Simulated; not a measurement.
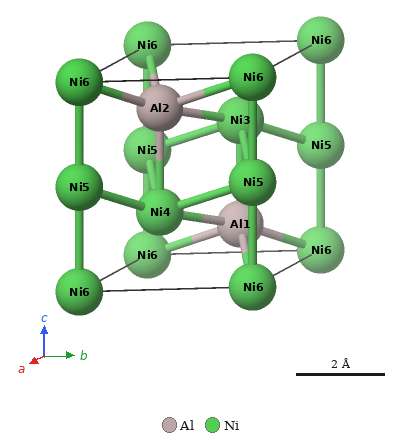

The structure of run A (ball-and-stick view of the cell of the calculation, seen slightly off an axis; atoms are numbered from 1 in the order of the input). An atom can appear more than once, as a periodic image.

**What a change does: geometry relaxation on AlNi2**

System: AlNi2 (P-3m1, 6 atoms in the cell).
Method of run A: DFT PBEsol, scalar-relativistic, plane waves, PAW, no spin polarisation.

The structure derives from a Materials Project entry. Text and figures count atoms from 1; the logs count them from 0 in places.

**The input, run A**
```yaml
crystal:
  lattice:
    - [3.9740030242, 0.0, 0.0]
    - [-1.9870015121, 3.4415875737, 0.0]
    - [0.0, 0.0, 4.90425882]
  atoms:
    - { symbol: Al, position: [0.3333333333, 0.6666666667, 0.18987406] }
    - { symbol: Al, position: [0.6666666667, 0.3333333333, 0.81012594] }
    - { symbol: Ni, position: [0.3333333333, 0.6666666667, 0.68511004] }
    - { symbol: Ni, position: [0.6666666667, 0.3333333333, 0.31488996] }
    - { symbol: Ni, position: [0.0, 0.0, 0.5] }
    - { symbol: Ni, position: [0.0, 0.0, 0.0] }
basis:
  ecutwfc: 420
kpoints:
  mp_grid: { grid: [12, 12, 8] }
hamiltonian:
  xc: pbesol
scf:
  occupations: { method: gaussian, width: 0.1 }
output:
  forces: true
  stress: true
  eigenvalues: true
relax:
  adjacent_minimum: "off"
  f_tol: 0.01
  max_steps: 60
  cell: { stress_tol: 0.05 }
```

Command:
```bash
dft run input.yaml --threads 1 --pin off --max-ram 2560MiB --backend cpu --events-out ev --progress --plain --runs-dir out
```

Hardware: 1 thread of AMD EPYC (Zen 5), 32 GiB of memory available, shared host.

**Output, shortened to warnings, some set-up lines, iterations and results (run A)**
```
Basis set: ecut = 420 eV, 1337 PW (Γ), exchange–correlation on 54×54×72 points (8 copies of the dense FFT grid, shifted against one another)
Symmetry: 12 space group operations
k-points: 131 of 1152
Initial density: superposition of atomic densities (neutral atoms: chi_scale 0, normalization atom), corrected by the library's trained network
[...]
SCF iter   1: F=—  HF=-24272.071542 eV  |F-HF|=—  |Δ(HF+E_count)|=         —  Δρ=2.47e-2  dr2=2.57e-1  ethr=1.77e-3  ⟨swp⟩=6.0  Hψ=23253  notcnv=0  defer=45
SCF iter   2: F=—  HF=-24272.039466 eV  |F-HF|=—  |Δ(HF+E_count)|=   3.21e-2  Δρ=6.43e-3  dr2=2.30e-2  ethr=3.29e-4  ⟨swp⟩=2.6  Hψ=10849  notcnv=0  defer=298
SCF iter   3: F=—  HF=-24272.036976 eV  |F-HF|=—  |Δ(HF+E_count)|=   2.49e-3  Δρ=1.83e-3  dr2=2.47e-3  ethr=2.95e-5  ⟨swp⟩=1.1  Hψ=5872  notcnv=0  defer=298
SCF iter   4: F=—  HF=-24272.036615 eV  |F-HF|=—  |Δ(HF+E_count)|=   3.61e-4  Δρ=3.69e-4  dr2=6.11e-5  ethr=3.17e-6  ⟨swp⟩=2.2  Hψ=8863  notcnv=0  defer=298
SCF iter   5: F=—  HF=-24272.036602 eV  |F-HF|=—  |Δ(HF+E_count)|=   1.36e-5  Δρ=1.39e-4  dr2=7.65e-6  ethr=7.84e-8  ⟨swp⟩=2.1  Hψ=9416  notcnv=0  defer=298
[... 42 lines ...]
SCF iter   6: F=-24272.037605 eV  HF=-24272.037605 eV  |F-HF|=7.28e-12  |Δ(HF+E_count)|=    0.00e0  Δρ=4.09e-8  dr2=1.29e-12  ethr=1.00e-12  ⟨swp⟩=1.0  Hψ=6157  notcnv=0
SCF iter   7: F=-24272.037605 eV  HF=-24272.037605 eV  |F-HF|=0.00e0  |Δ(HF+E_count)|=  7.28e-12  Δρ=1.52e-8  dr2=2.02e-13  ethr=1.00e-12  ⟨swp⟩=1.0  Hψ=6157  notcnv=0
SCF iter   8: F=-24272.037605 eV  HF=-24272.037605 eV  |F-HF|=7.28e-12  |Δ(HF+E_count)|=  7.28e-12  Δρ=5.09e-9  dr2=1.88e-14  ethr=1.00e-12  ⟨swp⟩=2.0  Hψ=13391  notcnv=0
SCF 6 converged in 8 iterations: F = -24272.037605 eV  dr2 = 1.88e-14
relax step   6: F+E_penalty+E_count = -24272.03760469 eV  Δ(F+E_penalty+E_count) = -2.008e-5 eV  max|allowed force component| = 2.745e-5 eV/Å  Δτ_max = 0.0000 Å  P = +0.000 …
basis re-selected at this cell: Δ(F+E_penalty+E_count) = -2.008e-5 eV, ΔP = -0.000 GPa vs the last step (what re-selecting the basis moved, of the pressure what is left beyond the Pulay correction that the steps carried, after the strain that the cell walked since its last selection, with what the …
SCF converged after 8 iterations
Free energy (F): -24272.037605 eV
Harris-Foulkes:  -24272.037605 eV  (|F-HF|=7.28e-12)
Internal energy: -24272.023846 eV  (E = F + TS)
E sigma→0 (E₀):  -24272.030725 eV
Entropy (-TS):   -0.013759 eV (-2.293 meV/atom)
Fermi energy:    15.606067 eV
--- Per-component energies (eV) ---
  E_band       = -1247.738571
  E_kinetic    = 1193.766924
  E_local      = -16567.097721  (includes V_loc(G=0)·N_el)
  E_nonlocal   = 2573.753583
  E_hartree    = 7086.076164
  E_xc         = -421.722963
  E_vxc        = -502.151534  (∫ρ·V_xc dr)
  E_paw        = -7298.467284  (= ΣΔE_a)
  E_vpaw       = -2118.164231  (= ΣTr[D̂ρ^β])
  E_aug_tail   = 0.002061  (compensation charges beyond the density's cutoff)
  E_ewald      = -10839.162044
  E_core_change = 0.827433  (= ΣΔE_core)
  E_smearing   = -0.013759  (= −TS)
  E_closure    = -0.000000  (closes the sum)
  Σ components = -24272.037605   (vs F -24272.037605, Δ=0.00e0)
--- Forces (eV/Å), atoms counted from 1 ---
  atom   1  Al    -0.00000000     0.00000000    -0.00000826
  atom   2  Al     0.00000000    -0.00000000     0.00000826
  atom   3  Ni     0.00000000    -0.00000000    -0.00002745
  atom   4  Ni    -0.00000000     0.00000000     0.00002745
  atom   5  Ni    -0.00000000     0.00000000     0.00000000
  atom   6  Ni    -0.00000000     0.00000000     0.00000000
  max |Σ_I F_I| component: 1.39e-17 eV/Å
--- Stress (GPa, compression-positive) ---
        0.000367       0.000000      -0.000000
        0.000000       0.000367      -0.000000
       -0.000000      -0.000000      -0.000642
  P = ⅓ Tr σ = 0.0000 GPa (0.000 kbar)
--- Relaxed structure (5 steps of the walk, 5 accepted, 1 SCFs on fresh bases) ---
  F+E_penalty+E_count = -24272.03760469 eV   max|allowed force component| = 2.745e-5 eV/Å   (the final SCF, on the basis selected at the relaxed cell)
  cell:  # Å, volume = 67.1296 Å³
    - [3.974898897798992, -8.790670326905735e-34, 1.7339578873003196e-19]
    - [-1.987449448899496, 3.442363422968692, -8.66978943650125e-20]
[...]
```

Run B used a changed input.

**The two runs side by side**

| quantity | run A | run B |
| --- | --- | --- |
| outcome | converged | converged |
| free energy per atom (eV) | −4045.3396 | −4020.4161 |
| energy per atom, smearing taken to zero (eV) | −4045.3385 | −4020.4151 |
| gap on the mesh (eV) | 0.00 | 0.00 |
| pressure (GPa) | 0.00 | −0.02 |
| volume per atom (Å³) | 11.19 | 10.83 |
| largest force (eV/Å) | 0.000 | 0.001 |
| SCF iterations | 40 | 38 |
| irreducible k-points | 131 | 131 |
| wall time (shared host) | 37 s | 38 s |

What was changed in the input?

The change (lines with − go, lines with + come):
```diff
-  xc: pbesol
+  xc: lda
```

The total energies belong to different methods, so their difference says nothing on which is more stable or more accurate. The volume per atom goes from 11.19 to 10.83 Å³. The functional changes from PBEsol to LDA. The SCF takes 38 iterations over all geometry steps against 40.

**Output, shortened to warnings, some set-up lines, iterations and results (run B)**
```
Basis set: ecut = 420 eV, 1337 PW (Γ)
Symmetry: 12 space group operations
k-points: 131 of 1152
Initial density: superposition of atomic densities (neutral atoms: chi_scale 0, normalization atom), corrected by the library's trained network
[...]
SCF iter   1: F=—  HF=-24122.478784 eV  |F-HF|=—  |Δ(HF+E_count)|=         —  Δρ=2.17e-2  dr2=1.79e-1  ethr=1.77e-3  ⟨swp⟩=5.9  Hψ=23174  notcnv=0  defer=41
SCF iter   2: F=—  HF=-24122.455183 eV  |F-HF|=—  |Δ(HF+E_count)|=   2.36e-2  Δρ=5.93e-3  dr2=1.85e-2  ethr=2.29e-4  ⟨swp⟩=2.9  Hψ=12900  notcnv=0  defer=288
SCF iter   3: F=—  HF=-24122.453600 eV  |F-HF|=—  |Δ(HF+E_count)|=   1.58e-3  Δρ=1.95e-3  dr2=2.83e-3  ethr=2.37e-5  ⟨swp⟩=1.0  Hψ=5873  notcnv=0  defer=288
SCF iter   4: F=—  HF=-24122.453220 eV  |F-HF|=—  |Δ(HF+E_count)|=   3.80e-4  Δρ=3.92e-4  dr2=1.38e-4  ethr=3.63e-6  ⟨swp⟩=1.1  Hψ=6062  notcnv=0  defer=288
SCF iter   5: F=—  HF=-24122.453201 eV  |F-HF|=—  |Δ(HF+E_count)|=   1.92e-5  Δρ=1.76e-4  dr2=1.61e-5  ethr=1.78e-7  ⟨swp⟩=2.3  Hψ=8442  notcnv=0  defer=288
[... 40 lines ...]
SCF iter   4: F=—  HF=-24122.496854 eV  |F-HF|=—  |Δ(HF+E_count)|=  9.24e-10  Δρ=1.10e-6  dr2=3.88e-10  ethr=9.10e-11  ⟨swp⟩=2.0  Hψ=8783  notcnv=0
SCF iter   5: F=—  HF=-24122.496854 eV  |F-HF|=—  |Δ(HF+E_count)|=   5.04e-9  Δρ=6.89e-7  dr2=3.85e-10  ethr=1.00e-12  ⟨swp⟩=2.0  Hψ=11305  notcnv=0
SCF iter   6: F=-24122.496854 eV  HF=-24122.496854 eV  |F-HF|=4.00e-11  |Δ(HF+E_count)|=  4.37e-11  Δρ=2.36e-7  dr2=4.79e-11  ethr=1.00e-12  ⟨swp⟩=3.2  Hψ=23275  notcnv=0
SCF 6 converged in 6 iterations: F = -24122.496854 eV  dr2 = 4.79e-11
relax step   6: F+E_penalty+E_count = -24122.49685390 eV  Δ(F+E_penalty+E_count) = +1.146e-3 eV  max|allowed force component| = 7.185e-4 eV/Å  Δτ_max = 0.0000 Å  P = -0.020 …
basis re-selected at this cell: Δ(F+E_penalty+E_count) = +1.146e-3 eV, ΔP = -0.019 GPa vs the last step (what re-selecting the basis moved, of the pressure what is left beyond the Pulay correction that the steps carried, after the strain that the cell walked since its last selection, with what the …
SCF converged after 6 iterations
Free energy (F): -24122.496854 eV
Harris-Foulkes:  -24122.496854 eV  (|F-HF|=4.00e-11)
Internal energy: -24122.484010 eV  (E = F + TS)
E sigma→0 (E₀):  -24122.490432 eV
Entropy (-TS):   -0.012844 eV (-2.141 meV/atom)
Fermi energy:    16.015647 eV
--- Per-component energies (eV) ---
  E_band       = -1212.675550
  E_kinetic    = 1199.930326
  E_local      = -16388.428839  (includes V_loc(G=0)·N_el)
  E_nonlocal   = 2582.962368
  E_hartree    = 7012.561387
  E_xc         = -424.158578
  E_vxc        = -505.805873  (∫ρ·V_xc dr)
  E_paw        = -7148.009777  (= ΣΔE_a)
  E_vpaw       = -2126.458745  (= ΣTr[D̂ρ^β])
  E_aug_tail   = 0.001725  (compensation charges beyond the density's cutoff)
  E_ewald      = -10959.190538
  E_core_change = 1.847915  (= ΣΔE_core)
  E_smearing   = -0.012844  (= −TS)
  E_closure    = -0.000000  (closes the sum)
  Σ components = -24122.496854   (vs F -24122.496854, Δ=0.00e0)
--- Forces (eV/Å), atoms counted from 1 ---
  atom   1  Al    -0.00000000     0.00000000     0.00004617
  atom   2  Al     0.00000000    -0.00000000    -0.00004617
  atom   3  Ni     0.00000000    -0.00000000     0.00071851
  atom   4  Ni    -0.00000000     0.00000000    -0.00071851
  atom   5  Ni     0.00000000     0.00000000     0.00000000
  atom   6  Ni     0.00000000     0.00000000     0.00000000
  max |Σ_I F_I| component: 9.02e-17 eV/Å
--- Stress (GPa, compression-positive) ---
       -0.028666       0.000000       0.000000
        0.000000      -0.028666      -0.000000
        0.000000      -0.000000      -0.003992
  P = ⅓ Tr σ = -0.0204 GPa (-0.204 kbar)
--- Relaxed structure (5 steps of the walk, 5 accepted, 1 SCFs on fresh bases) ---
  F+E_penalty+E_count = -24122.49685390 eV   max|allowed force component| = 7.185e-4 eV/Å   (the final SCF, on the basis selected at the relaxed cell)
  cell:  # Å, volume = 64.9939 Å³
    - [3.932014143961771, 1.8228867709141584e-33, -6.114082277062889e-18]
    - [-1.9660070719808855, 3.405224136710616, 3.057041138531444e-18]
[...]
```

For both runs: The run has no spin polarisation, so a magnetic state may lie lower.
